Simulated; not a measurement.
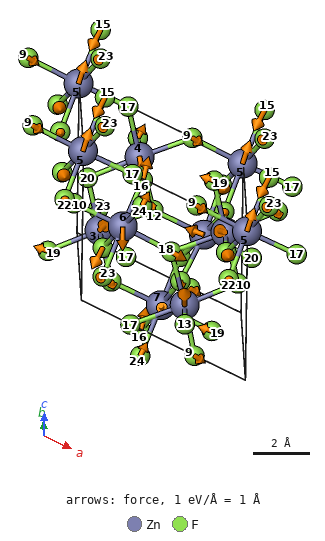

Starting geometry of a crystal of ZnF2 (set up in P1) with the computed forces as orange arrows. The picture is a ball-and-stick view of the cell of the calculation, seen from a free direction.

These are results of an electronic-structure code, DFT PBEsol, scalar-relativistic, plane waves, PAW, not measurements. (plane-wave cutoff 420 eV; k-point mesh 2 × 2 × 2; occupations gaussian; smearing width 0.02 eV; no spin polarisation; atoms relaxed in a fixed cell; force threshold 0.03 eV/Å; at most 25 steps)

What follows when this structure is relaxed?

Answer. It isn't relaxed: the largest force vector, on a Zn atom, is 1.24 eV/Å. The final displacements follow the starting forces only in part (cosine between the two patterns 0.81). An F atom moves most: 0.12 Å roughly along [−2 −3 −3]. By element the largest moves are F 0.12 Å, Zn 0.11 Å. The cell doesn't change. Near-neighbour distances that change, for instance: F–Zn 2.213 → 2.041 Å, F–Zn 1.913 → 2.026 Å, F–Zn 1.941 → 2.040 Å, F–Zn 2.137 → 2.041 Å. Bond angles that change, for instance: F–Zn–F 98.1° → 90.1°, F–Zn–F 172.4° → 179.8°, F–Zn–F 173.1° → 179.9°. The space group (tolerance 0.01 Å) goes from P1 (No. 1) to P4_2/mnm (No. 136). The energy falls by 18.7 meV per atom in 2 accepted moves (3 points after the start). The largest force component goes from 0.95 to 0.0064 eV/Å. 1 step only repeated the SCF at the same geometry.

Cost: the PBEsol relaxation behind this (24 atoms in its input) needed 9.3 s (wall time) on 8 threads of Arm Neoverse V2, with a peak memory of 1.4 GiB. Command: `dft run input.yaml --threads 8 --pin off --max-ram 14336MiB --backend cpu --events-out ev --progress --plain --runs-dir out`. The host was shared with other jobs. The program was a development build.
